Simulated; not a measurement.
**Single-point calculation, with input and output: BN**

- system: BN (12 atoms in the cell)
- method: DFT, PBEsol, plane waves, PAW, no spin polarisation

The structure derives from a Materials Project entry. Some settings of this run were made unusual or wrong on purpose.

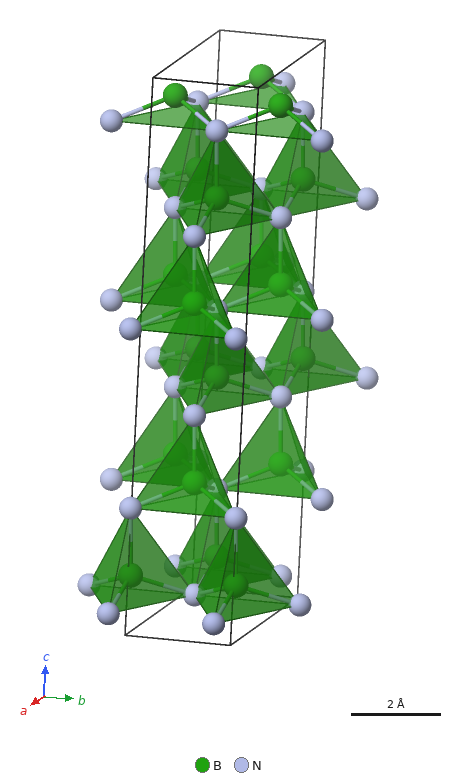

**Figure 1.** The structure (polyhedral view of the cell 2 times as large as that of the calculation, set on its symmetry axes, seen slightly off an axis; polyhedra are completed across the faces of the cell).

### The input
```yaml
crystal:
  lattice:
    - [-2.5410113134, 0.0, 0.0]
    - [-1.2705056567, -2.2005803487, 0.0]
    - [-1.5882591214, -0.9169818313, 12.6098865131]
  atoms:
    - { symbol: B, position: [0.6406461135, 0.6406461135, 0.062444332] }
    - { symbol: B, position: [0.5017461135, 0.5017461135, 0.3957776653] }
    - { symbol: B, position: [0.3628461135, 0.3628461135, 0.7291109987] }
    - { symbol: B, position: [-0.0399372198, -0.0399372198, 0.8957776653] }
    - { symbol: B, position: [0.2378627802, 0.2378627802, 0.2291109987] }
    - { symbol: B, position: [0.0989627802, 0.0989627802, 0.562444332] }
    - { symbol: "N", position: [0.2759594398, 0.2759594398, 0.9376223347] }
    - { symbol: "N", position: [0.5537594398, 0.5537594398, 0.270955668] }
    - { symbol: "N", position: [0.4148594398, 0.4148594398, 0.6042890013] }
    - { symbol: "N", position: [0.0120761065, 0.0120761065, 0.770955668] }
    - { symbol: "N", position: [0.2898761065, 0.2898761065, 0.1042890013] }
    - { symbol: "N", position: [0.1509761065, 0.1509761065, 0.4376223347] }
basis:
  ecutwfc: 420
kpoints:
  mp_grid: { grid: [10, 10, 2] }
hamiltonian:
  xc: pbesol
scf:
  occupations: { method: gaussian, width: 0.05 }
  convergence: { dr2_threshold: 1.0e-14 }
  max_iter: 60
output:
  forces: true
  eigenvalues: true
  stress: true
```

Launched with:
```bash
dft run input.yaml --threads 2 --pin off --max-ram 5120MiB --backend cpu --events-out ev --progress --plain --runs-dir out
```

### Output
```
Engine: dft, x86_64-unknown-linux-gnu
Pseudopotentials: kind: paw
Pseudopotential: B, paw, valence charge 3, recommended cutoff 420 eV (normal), B.paw
Pseudopotential: N, paw, valence charge 5, recommended cutoff 420 eV (normal), N.paw
Functional definition: PBEsol
  exchange = pbesol_x
  correlation = pbesol_c
Crystal: 12 atoms, lattice volume = 70.511 Å³
Basis set: ecut = 420 eV, 1405 PW (Γ), exchange–correlation on 36×36×180 points (8 copies of the dense FFT grid, shifted against one another)
Bands: 36, of which v1, the nominal top of the filled ones, is band 24 counted from 1 (23 counted from 0)
Symmetry: 2 space group operations
Space group: Cm (ITA 8), of the structure as read, at distance tolerance 4.1e-5 Å
k-points: 62 of 200 (time reversal used)
Non-local potential: B, projectors of the file, l = 0: 2, l = 1: 2, l = 2: 1
Non-local potential: N, projectors of the file, l = 0: 2, l = 1: 2, l = 2: 1
PAW form: soft (Blöchl's): semilocal exchange-correlation on the pseudo side does not see the compensation charge
PAW frozen core: B, regenerated for the run's functional, and the local potential with it (the file was generated under x = pbe(κ = 0.804, μ = 0.2195149727645171), c = pbe(β = 0.06672455060314922))
PAW frozen core: N, regenerated for the run's functional, and the local potential with it (the file was generated under x = pbe(κ = 0.804, μ = 0.2195149727645171), c = pbe(β = 0.06672455060314922))
PAW one-centre angular grid: B, 110 points (default); XC on 64 Gauss nodes
PAW one-centre angular grid: N, 110 points (default); XC on 64 Gauss nodes
Initial density: superposition of atomic densities (neutral atoms: chi_scale 0, normalization atom), corrected by the library's trained network
Initial wavefunctions: pseudopotential atomic-orbital guess
Functional: x = pbesol(κ = 0.804, μ = 0.12345679012345678), c = pbesol(β = 0.046)
SCF iter   1: F=—  HF=-3199.464764 eV  |F-HF|=—  |Δ(HF+E_count)|=         —  Δρ=1.13e-2  dr2=8.26e-2  ethr=1.77e-3  ⟨swp⟩=6.0  Hψ=9788  notcnv=0  defer=183
preconditioner: auto → none  [insulator: Δε(μ)=2.256 eV  Ē_g=17.070 eV  σ=0.050 eV  W_gap=1.00  n_scr=10 (ndim 8)  ℏωp=30.6 eV  f_vac=0.000  D(μ)=0.00/eV (n_scr^D=0)  ε∞_Penn≈4.2]
SCF iter   2: F=—  HF=-3199.441267 eV  |F-HF|=—  |Δ(HF+E_count)|=   2.35e-2  Δρ=2.79e-3  dr2=5.60e-3  ethr=1.72e-4  ⟨swp⟩=2.8  Hψ=4323  notcnv=0  defer=378
SCF iter   3: F=—  HF=-3199.439790 eV  |F-HF|=—  |Δ(HF+E_count)|=   1.48e-3  Δρ=8.06e-4  dr2=4.42e-4  ethr=1.17e-5  ⟨swp⟩=2.7  Hψ=3205  notcnv=0  defer=192
automatic band count: iteration 3 solves 33 bands in place of 36: the levels show a gap, and the empty bands left out lie too high to hold charge; the band table lists the bands solved (type scf.n_extra_bands for more)
SCF iter   4: F=—  HF=-3199.439711 eV  |F-HF|=—  |Δ(HF+E_count)|=   7.89e-5  Δρ=1.48e-4  dr2=1.96e-5  ethr=9.20e-7  ⟨swp⟩=2.5  Hψ=3009  notcnv=0  defer=192
SCF iter   5: F=—  HF=-3199.439620 eV  |F-HF|=—  |Δ(HF+E_count)|=   9.15e-5  Δρ=4.48e-5  dr2=2.63e-6  ethr=4.08e-8  ⟨swp⟩=2.0  Hψ=2759  notcnv=0  defer=192
SCF iter   6: F=—  HF=-3199.439620 eV  |F-HF|=—  |Δ(HF+E_count)|=   3.30e-7  Δρ=1.19e-5  dr2=1.62e-7  ethr=5.49e-9  ⟨swp⟩=2.1  Hψ=2847  notcnv=0  defer=192
SCF iter   7: F=—  HF=-3199.439620 eV  |F-HF|=—  |Δ(HF+E_count)|=   3.29e-8  Δρ=4.15e-6  dr2=1.49e-8  ethr=3.38e-10  ⟨swp⟩=2.2  Hψ=2813  notcnv=0  defer=192
SCF iter   8: F=—  HF=-3199.439620 eV  |F-HF|=—  |Δ(HF+E_count)|=   3.99e-9  Δρ=8.78e-7  dr2=3.67e-10  ethr=3.10e-11  ⟨swp⟩=2.0  Hψ=2877  notcnv=0  defer=192
SCF iter   9: F=—  HF=-3199.439620 eV  |F-HF|=—  |Δ(HF+E_count)|=  2.55e-11  Δρ=2.19e-7  dr2=1.88e-11  ethr=7.64e-13 (applied; sched 1.00e-12)  ⟨swp⟩=2.0  Hψ=2898  notcnv=0  defer=192
SCF iter  10: F=—  HF=-3199.439620 eV  |F-HF|=—  |Δ(HF+E_count)|=  4.55e-13  Δρ=5.08e-8  dr2=8.47e-13  ethr=3.93e-14 (applied; sched 1.00e-12)  ⟨swp⟩=2.0  Hψ=2905  notcnv=0  defer=192
SCF iter  11: F=—  HF=-3199.439620 eV  |F-HF|=—  |Δ(HF+E_count)|=  9.09e-13  Δρ=7.61e-9  dr2=2.51e-14  ethr=1.76e-15 (applied; sched 1.00e-12)  ⟨swp⟩=2.0  Hψ=3245  notcnv=0  defer=192
SCF iter  12: F=-3199.439620 eV  HF=-3199.439620 eV  |F-HF|=9.09e-13  |Δ(HF+E_count)|=  9.09e-13  Δρ=2.03e-9  dr2=1.99e-15  ethr=1.00e-12  ⟨swp⟩=10.9  Hψ=7391  notcnv=0
SCF 1 converged in 12 iterations: F = -3199.439620 eV  dr2 = 1.99e-15
  greatest PAW one-centre occupation: 0.792 electrons in one spin orbital (limit 2), on the N atom at site 10 (counted from 0), in its partial waves of l = 0
```

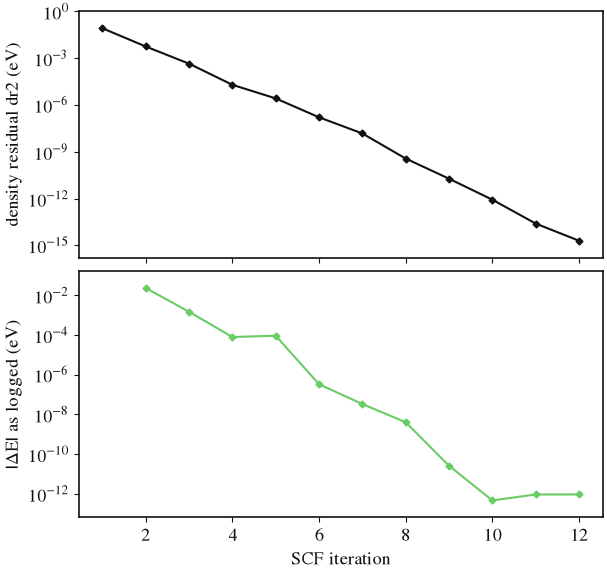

**Figure 2.** Convergence of the self-consistent field: density residual dr2 and size of the energy change against the SCF iteration. The residual falls at every step.

```
SCF converged after 12 iterations
Free energy (F): -3199.439620 eV
Harris-Foulkes:  -3199.439620 eV  (|F-HF|=9.09e-13)
Internal energy: -3199.439620 eV  (E = F + TS)
E sigma→0 (E₀):  -3199.439620 eV
Fermi energy:    12.974924 eV
--- Per-component energies (eV) ---
  E_band       = 165.340657
  E_kinetic    = 1110.609417
  E_local      = -1037.530895  (includes V_loc(G=0)·N_el)
  E_nonlocal   = 341.295265
  E_hartree    = 290.253666
  E_xc         = -556.161280
  E_vxc        = -694.344841  (∫ρ·V_xc dr)
  E_paw        = -1191.105364  (= ΣΔE_a)
  E_vpaw       = -135.196211  (= ΣTr[D̂ρ^β])
  E_aug_tail   = 0.000590  (compensation charges beyond the density's cutoff)
  E_ewald      = -2157.057877
  E_core_change = 0.256859  (= ΣΔE_core)
  E_smearing   = -0.000000  (= −TS)
  E_closure    = -0.000000  (closes the sum)
  Σ components = -3199.439620   (vs F -3199.439620, Δ=0.00e0)
--- Forces (eV/Å), atoms counted from 1 ---
  atom   1  B     -0.60787673    -0.35095779     1.26872498
  atom   2  B     -0.01859917    -0.01073823     0.20252423
  atom   3  B      0.01403995     0.00810597     0.21377439
  atom   4  B     -0.42828504    -0.24727048    -0.14697485
  atom   5  B     -0.26788151    -0.15466146     0.54499673
  atom   6  B      0.00071744     0.00041421     0.19664179
  atom   7  N      2.04234608     1.17914906    -3.18299467
  atom   8  N     -0.04577691    -0.02642931    -0.20193001
  atom   9  N      0.00070885     0.00040925    -0.20818207
  atom  10  N      0.11385675     0.06573522    -0.47041480
  atom  11  N     -0.79983332    -0.46178398     1.98245204
  atom  12  N     -0.00341639    -0.00197246    -0.19861769
  max |Σ_I F_I| component: 7.94e-8 eV/Å
--- Stress (GPa, compression-positive) ---
       -3.268287       3.976898      -9.115063
        3.976898      -7.860413      -5.262584
       -9.115063      -5.262584      19.985006
  P = ⅓ Tr σ = 2.9521 GPa (29.521 kbar)
--- Band table (eV; the first three rows and the last of 62) ---
  k-point 0: bands = ["-9.2276", "-8.4777", "-8.2273", "-6.6049", "-6.3811", "-4.7066", "0.3760", "3.1480", "3.5586", "8.0856", "8.6684", "9.0388", "9.1652", "9.5434", "9.6382", "10.0982", "10.1789", "10.3592", "10.4847", "11.0576", "11.1517", "11.5268", "11.5304", "11.8019", "18.2342", "19.3891", "19.4994", "20.0952", "20.1399", "20.3507", "20.5804", "20.8253", "20.9241"]
  k-point 1: bands = ["-9.1927", "-8.7152", "-7.6419", "-7.4592", "-5.5331", "-5.1342", "1.0541", "1.5546", "5.5845", "6.0608", "9.0279", "9.1335", "9.6446", "9.6569", "9.9076", "10.0136", "10.2405", "10.5726", "10.7050", "10.9279", "10.9591", "11.2193", "11.5777", "11.5863", "18.2940", "19.3561", "19.4813", "20.2443", "20.3142", "20.3208", "20.5470", "20.6654", "20.7434"]
  k-point 2: bands = ["-9.0095", "-8.2709", "-7.9999", "-6.4373", "-6.1467", "-4.5360", "0.5987", "3.2313", "3.7887", "7.8537", "8.2014", "8.4945", "8.6708", "8.7898", "9.2001", "9.2872", "9.6193", "9.7815", "10.1151", "10.2670", "10.6669", "10.8045", "11.2761", "11.8179", "17.8924", "19.2149", "19.7844", "20.0073", "20.4893", "20.6166", "20.8282", "20.9795", "21.1586"]
  k-point 61: bands = ["-5.3127", "-4.6525", "-4.3366", "-3.8621", "-3.5617", "-3.0649", "0.6428", "1.1656", "1.7501", "2.1660", "2.2905", "3.5589", "4.3851", "6.1909", "6.3199", "6.6836", "6.6847", "7.4297", "7.5359", "7.6987", "8.0918", "8.8592", "9.2572", "9.7900", "15.8580", "16.9262", "17.9464", "18.1107", "18.3443", "19.1140", "20.0144", "22.0810", "22.1650"]
```

### Outcome

```tsv
quantity	value
outcome	converged
space group (tolerance 0.01 Å)	Cm (8)
electrons treated	48
free energy	−3199.4396 eV
Fermi energy	12.975 eV
gap on the k-point mesh	2.31 eV
pressure	2.95 GPa
largest force (length of the vector)	3.961 eV/Å
hardware	2 threads of Intel Xeon (Granite Rapids), 32 GiB of memory available, shared host
wall time	3.9 s (CPU time 7.6 s)
peak memory	0.43 GiB
```

### Notes

This input holds a deliberate fault: an extremely tight threshold (`scf.convergence.dr2_threshold`). The threshold was met all the same, at the cost of more iterations.
